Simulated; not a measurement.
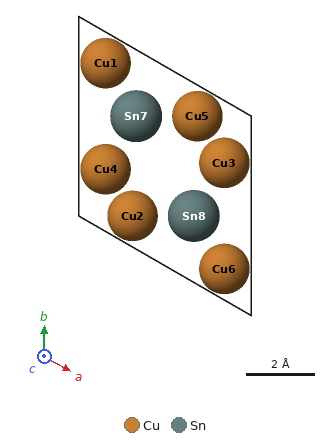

Figure 1. The structure (spheres-only view of the cell of the calculation, along the c axis; atoms are numbered from 1 in the order of the input). An atom can appear more than once, as a periodic image.

# Cu3Sn: one change and its effect

System: Cu3Sn (8 atoms in the cell).
Method of the first run: DFT PBEsol, scalar-relativistic, plane waves, PAW, no spin polarisation.

The structure derives from a Materials Project entry. Text and figures count atoms from 1; the logs count them from 0 in places.

**The input, the first run**
```yaml
crystal:
  lattice:
    - [5.8901974294, 0.0, 0.0]
    - [-2.9450987147, 5.1010606072, 0.0]
    - [0.0, 0.0, 3.9490168413]
  atoms:
    - { symbol: Cu, position: [0.1561243544, 0.8438756456, 0.75] }
    - { symbol: Cu, position: [0.3122487087, 0.1561243544, 0.25] }
    - { symbol: Cu, position: [0.8438756456, 0.6877512913, 0.25] }
    - { symbol: Cu, position: [0.1561243544, 0.3122487087, 0.75] }
    - { symbol: Cu, position: [0.6877512913, 0.8438756456, 0.75] }
    - { symbol: Cu, position: [0.8438756456, 0.1561243544, 0.25] }
    - { symbol: Sn, position: [0.3333333333, 0.6666666667, 0.25] }
    - { symbol: Sn, position: [0.6666666667, 0.3333333333, 0.75] }
basis:
  ecutwfc: 420
kpoints:
  mp_grid: { grid: [12, 12, 10] }
hamiltonian:
  xc: pbesol
scf:
  occupations: { method: gaussian, width: 0.15 }
output:
  forces: true
  stress: true
  eigenvalues: true
```

Command:
```bash
dft run input.yaml --threads 2 --pin off --max-ram 5120MiB --backend cpu --events-out ev --progress --plain --runs-dir out
```

Hardware: 2 threads of Intel Xeon (Granite Rapids), 32 GiB of memory available, shared host.

**Output, shortened to warnings, some set-up lines, iterations and results (the first run)**
```
Basis set: ecut = 420 eV, 2293 PW (Γ), exchange–correlation on 80×80×54 points (8 copies of the dense FFT grid, shifted against one another)
Symmetry: 24 space group operations
k-points: 114 of 1440
Initial density: superposition of atomic densities (neutral atoms: chi_scale 0, normalization atom), corrected by the library's trained network
[...]
SCF iter   1: F=—  HF=-51431.835427 eV  |F-HF|=—  |Δ(HF+E_count)|=         —  Δρ=1.60e-2  dr2=1.71e-1  ethr=1.77e-3  ⟨swp⟩=5.2  Hψ=34860  notcnv=0  defer=279
SCF iter   2: F=—  HF=-51431.801522 eV  |F-HF|=—  |Δ(HF+E_count)|=   3.39e-2  Δρ=2.11e-3  dr2=5.09e-3  ethr=1.20e-4  ⟨swp⟩=2.0  Hψ=15598  notcnv=0  defer=421
SCF iter   3: F=—  HF=-51431.799728 eV  |F-HF|=—  |Δ(HF+E_count)|=   1.79e-3  Δρ=1.90e-3  dr2=4.15e-3  ethr=3.59e-6  ⟨swp⟩=2.2  Hψ=13622  notcnv=0  defer=421
SCF iter   4: F=—  HF=-51431.798608 eV  |F-HF|=—  |Δ(HF+E_count)|=   1.12e-3  Δρ=2.59e-4  dr2=2.59e-4  ethr=2.92e-6  ⟨swp⟩=2.3  Hψ=12809  notcnv=0  defer=421
SCF iter   5: F=—  HF=-51431.798647 eV  |F-HF|=—  |Δ(HF+E_count)|=   3.91e-5  Δρ=1.32e-4  dr2=6.20e-5  ethr=1.82e-7  ⟨swp⟩=2.2  Hψ=13458  notcnv=0  defer=421
SCF iter   6: F=—  HF=-51431.798619 eV  |F-HF|=—  |Δ(HF+E_count)|=   2.82e-5  Δρ=3.75e-5  dr2=4.73e-6  ethr=4.37e-8  ⟨swp⟩=2.0  Hψ=12914  notcnv=0  defer=421
SCF iter   7: F=—  HF=-51431.798619 eV  |F-HF|=—  |Δ(HF+E_count)|=   1.80e-7  Δρ=1.53e-5  dr2=2.94e-7  ethr=3.33e-9  ⟨swp⟩=2.0  Hψ=12997  notcnv=0  defer=421
SCF iter   8: F=-51431.798619 eV  HF=-51431.798619 eV  |F-HF|=4.11e-9  |Δ(HF+E_count)|=   3.89e-8  Δρ=3.12e-6  dr2=1.06e-8  ethr=7.04e-11  ⟨swp⟩=9.4  Hψ=44303  notcnv=0
SCF 1 converged in 8 iterations: F = -51431.798619 eV  dr2 = 1.06e-8
SCF converged after 8 iterations
Free energy (F): -51431.798619 eV
Harris-Foulkes:  -51431.798619 eV  (|F-HF|=4.11e-9)
Internal energy: -51431.771664 eV  (E = F + TS)
E sigma→0 (E₀):  -51431.785141 eV
Entropy (-TS):   -0.026956 eV (-3.369 meV/atom)
Fermi energy:    15.099493 eV
--- Per-component energies (eV) ---
  E_band       = -2406.316244
  E_kinetic    = 2177.118851
  E_local      = -28570.200140  (includes V_loc(G=0)·N_el)
  E_nonlocal   = 2305.523007
  E_hartree    = 13003.210077
  E_xc         = -1289.429513
  E_vxc        = -882.513156  (∫ρ·V_xc dr)
  E_paw        = -17908.697071  (= ΣΔE_a)
  E_vpaw       = -3442.661156  (= ΣTr[D̂ρ^β])
  E_aug_tail   = 0.001418  (compensation charges beyond the density's cutoff)
  E_ewald      = -21151.105184
  E_core_change = 1.806893  (= ΣΔE_core)
  E_smearing   = -0.026956  (= −TS)
  E_closure    = 0.000000  (closes the sum)
  Σ components = -51431.798619   (vs F -51431.798619, Δ=0.00e0)
--- Forces (eV/Å), atoms counted from 1 ---
  atom   1  Cu    -0.28982359     0.16732973     0.00000000
  atom   2  Cu    -0.28982359    -0.16732973    -0.00000000
  atom   3  Cu    -0.00000000     0.33465946     0.00000000
  atom   4  Cu    -0.00000000    -0.33465946    -0.00000000
  atom   5  Cu     0.28982359     0.16732973     0.00000000
  atom   6  Cu     0.28982359    -0.16732973    -0.00000000
  atom   7  Sn     0.00000000     0.00000000    -0.00000000
  atom   8  Sn     0.00000000     0.00000000     0.00000000
  max |Σ_I F_I| component: 1.94e-16 eV/Å
--- Stress (GPa, compression-positive) ---
       -8.271272       0.000000      -0.000000
        0.000000      -8.271272      -0.000000
       -0.000000      -0.000000       0.705943
  P = ⅓ Tr σ = -5.2789 GPa (-52.789 kbar)
```

The second run used a changed input.

**The two runs side by side**

| quantity | the first run | the second run |
| --- | --- | --- |
| outcome | converged | converged |
| free energy per atom (eV) | −6428.9748 | −6428.9241 |
| energy per atom, smearing taken to zero (eV) | −6428.9731 | −6428.9225 |
| gap on the mesh (eV) | 0.00 | 0.00 |
| pressure (GPa) | −5.28 | −13.24 |
| volume per atom (Å³) | 14.83 | 16.12 |
| largest force (eV/Å) | 0.335 | 0.283 |
| SCF iterations | 8 | 8 |
| irreducible k-points | 114 | 114 |
| plane waves at Γ | 2293 | 2535 |
| wall time (shared host) | 16 s | 17 s |

What was changed in the input?

The change (lines with − go, lines with + come):
```diff
-    - [0.0, 0.0, 3.9490168413]
+    - [0.0, 0.0, 4.2924096101]
```

With the same functional and potentials, the second run lies 50.8 meV per atom higher. The pressure goes from −5.28 to −13.24 GPa. The largest force goes from 0.335 to 0.283 eV/Å. The volume per atom goes from 14.83 to 16.12 Å³. The number of SCF iterations is the same. The plane waves at Γ go from 2293 to 2535.

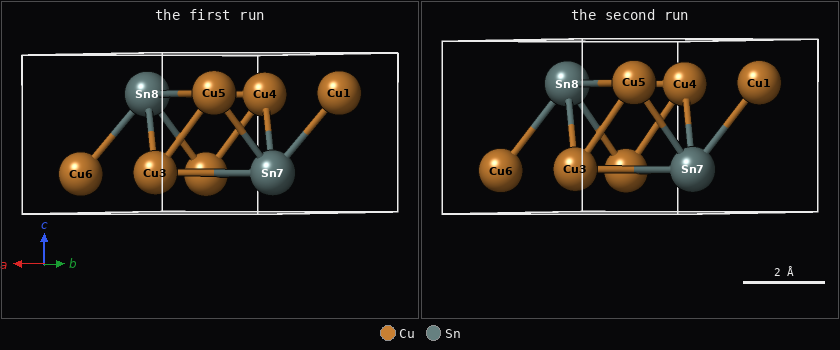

Figure 2. The two input geometries at one scale (ball-and-stick view of the cell of the calculation, seen at an oblique angle). The atoms keep their places relative to the cell (all moves are under 0.005 Å). The drawn cell changes as follows: a = b stay at 5.890 Å, c 3.949 → 4.292 Å (+8.7 %); the volume changes by +8.7 %. Among the contacts that change: Cu–Cu 2.537 → 2.673 Å, Cu–Sn 2.677 → 2.806 Å.

**Output, shortened to warnings, some set-up lines, iterations and results (the second run)**
```
Basis set: ecut = 420 eV, 2535 PW (Γ), exchange–correlation on 80×80×60 points (8 copies of the dense FFT grid, shifted against one another)
Symmetry: 24 space group operations
k-points: 114 of 1440
Initial density: superposition of atomic densities (neutral atoms: chi_scale 0, normalization atom), corrected by the library's trained network
[...]
SCF iter   1: F=—  HF=-51431.426425 eV  |F-HF|=—  |Δ(HF+E_count)|=         —  Δρ=1.49e-2  dr2=1.59e-1  ethr=1.77e-3  ⟨swp⟩=5.2  Hψ=34893  notcnv=0  defer=216
SCF iter   2: F=—  HF=-51431.395051 eV  |F-HF|=—  |Δ(HF+E_count)|=   3.14e-2  Δρ=1.92e-3  dr2=4.06e-3  ethr=1.12e-4  ⟨swp⟩=2.0  Hψ=15438  notcnv=0  defer=261
SCF iter   3: F=—  HF=-51431.393526 eV  |F-HF|=—  |Δ(HF+E_count)|=   1.52e-3  Δρ=1.71e-3  dr2=3.19e-3  ethr=2.86e-6  ⟨swp⟩=2.0  Hψ=13926  notcnv=0  defer=261
SCF iter   4: F=—  HF=-51431.392544 eV  |F-HF|=—  |Δ(HF+E_count)|=   9.82e-4  Δρ=2.20e-4  dr2=1.45e-4  ethr=2.25e-6  ⟨swp⟩=2.4  Hψ=12930  notcnv=0  defer=261
SCF iter   5: F=—  HF=-51431.392580 eV  |F-HF|=—  |Δ(HF+E_count)|=   3.60e-5  Δρ=1.17e-4  dr2=3.82e-5  ethr=1.02e-7  ⟨swp⟩=2.0  Hψ=14121  notcnv=0  defer=261
SCF iter   6: F=—  HF=-51431.392578 eV  |F-HF|=—  |Δ(HF+E_count)|=   2.70e-6  Δρ=3.09e-5  dr2=3.47e-6  ethr=2.69e-8  ⟨swp⟩=2.0  Hψ=12861  notcnv=0  defer=261
SCF iter   7: F=—  HF=-51431.392578 eV  |F-HF|=—  |Δ(HF+E_count)|=   1.06e-7  Δρ=1.24e-5  dr2=2.65e-7  ethr=2.44e-9  ⟨swp⟩=2.0  Hψ=13446  notcnv=0  defer=261
SCF iter   8: F=-51431.392577 eV  HF=-51431.392577 eV  |F-HF|=7.63e-9  |Δ(HF+E_count)|=   3.76e-8  Δρ=2.70e-6  dr2=1.33e-8  ethr=7.04e-11  ⟨swp⟩=9.3  Hψ=44592  notcnv=0
SCF 1 converged in 8 iterations: F = -51431.392577 eV  dr2 = 1.33e-8
SCF converged after 8 iterations
Free energy (F): -51431.392577 eV
Harris-Foulkes:  -51431.392577 eV  (|F-HF|=7.63e-9)
Internal energy: -51431.367272 eV  (E = F + TS)
E sigma→0 (E₀):  -51431.379925 eV
Entropy (-TS):   -0.025305 eV (-3.163 meV/atom)
Fermi energy:    13.522202 eV
--- Per-component energies (eV) ---
  E_band       = -2594.400605
  E_kinetic    = 2167.605682
  E_local      = -29379.258018  (includes V_loc(G=0)·N_el)
  E_nonlocal   = 2314.495020
  E_hartree    = 13317.438054
  E_xc         = -1283.004035
  E_vxc        = -873.868389  (∫ρ·V_xc dr)
  E_paw        = -17916.928885  (= ΣΔE_a)
  E_vpaw       = -3458.250831  (= ΣTr[D̂ρ^β])
  E_aug_tail   = 0.001511  (compensation charges beyond the density's cutoff)
  E_ewald      = -20653.523494
  E_core_change = 1.806893  (= ΣΔE_core)
  E_smearing   = -0.025305  (= −TS)
  E_closure    = -0.000000  (closes the sum)
  Σ components = -51431.392577   (vs F -51431.392577, Δ=0.00e0)
--- Forces (eV/Å), atoms counted from 1 ---
  atom   1  Cu    -0.24497384     0.14143571     0.00000000
  atom   2  Cu    -0.24497384    -0.14143571     0.00000000
  atom   3  Cu     0.00000000     0.28287142     0.00000000
  atom   4  Cu    -0.00000000    -0.28287142     0.00000000
  atom   5  Cu     0.24497384     0.14143571     0.00000000
  atom   6  Cu     0.24497384    -0.14143571     0.00000000
  atom   7  Sn    -0.00000000    -0.00000000     0.00000000
  atom   8  Sn     0.00000000     0.00000000     0.00000000
  max |Σ_I F_I| component: 2.78e-17 eV/Å
--- Stress (GPa, compression-positive) ---
      -13.838879       0.000000       0.000000
       -0.000000     -13.838879       0.000000
        0.000000       0.000000     -12.045445
  P = ⅓ Tr σ = -13.2411 GPa (-132.411 kbar)
```

For the second run: The cell is under a tension of 13.2 GPa at this level, so it is not at its volume of zero pressure.
